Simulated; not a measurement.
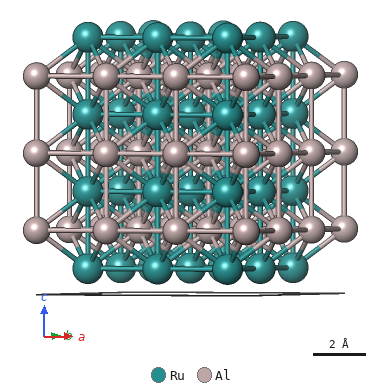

Starting structure of a slab of composition Al3Ru4 (cut from the Pm-3m phase). The picture is a ball-and-stick view of the 3 × 3 repeat of the cell, outlined in the plane, without the vacuum, seen from a free direction.

Case: clean slab, lower half held. The slab is the (1 0 0) face of AlRu. 3 atoms are held fixed.

Level of theory: DFT PBEsol, scalar-relativistic, plane waves, PAW.

Input
```yaml
crystal:
  lattice:
    - [2.9764078218, 0.0, 0.0]
    - [0.0, 2.9764078218, 0.0]
    - [0.0, 0.0, 25.9292234653]
  atoms:
    - { symbol: Ru, position: [0.5, 0.5, 0.3278154477] }
    - { symbol: Al, position: [0.0, 0.0, 0.3852102985] }
    - { symbol: Ru, position: [0.5, 0.5, 0.4426051492] }
    - { symbol: Al, position: [0.0, 0.0, 0.5] }
    - { symbol: Ru, position: [0.5, 0.5, 0.5573948508] }
    - { symbol: Al, position: [0.0, 0.0, 0.6147897015] }
    - { symbol: Ru, position: [0.5, 0.5, 0.6721845523] }
basis:
  ecutwfc: 420
kpoints:
  mp_grid: { grid: [10, 10, 1] }
hamiltonian:
  xc: pbesol
scf:
  occupations: { method: gaussian, width: 0.1 }
output:
  forces: true
  eigenvalues: true
  write_density: true
  write_potential: true
  elf: true
  volumetric_format: npy
relax:
  adjacent_minimum: "off"
  f_tol: 0.03
  max_steps: 70
  constraints: [{ sites: [0, 1, 2] }]
efield:
  axis: 3
  dipole_correction: true
  ramp_width: 0.04
```

Command:
```bash
dft run input.yaml --threads 2 --pin off --max-ram 5120MiB --backend cpu --events-out ev --progress --plain --runs-dir out
```

Q: Where does the constrained relaxation end?

A: After 3 geometry steps the energy has fallen by 36.9 meV per cell of the calculation. Largest force component left free by the constraints: 0.67 eV/Å at the start, 0.0063 eV/Å at the end. The atom that moves furthest is Ru7 (0.14 Å along the normal (−c)). Largest moves by element: Ru 0.14 Å, Al 0.05 Å. The cell stays as it was. Some distances before and after: Ru5–Ru7 2.976 → 2.876 Å, Al6–Ru7 2.578 → 2.528 Å, Ru3–Ru5 2.976 → 2.939 Å, Al2–Al4 2.976 → 2.953 Å. Cost: 40 s on 2 threads of Intel(R) Xeon(R) Platinum 8375C CPU @ 2.90GHz (Ice Lake) (shared host), peak memory 0.58 GiB.

The end point in the same view:

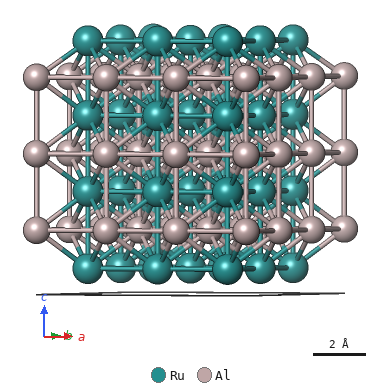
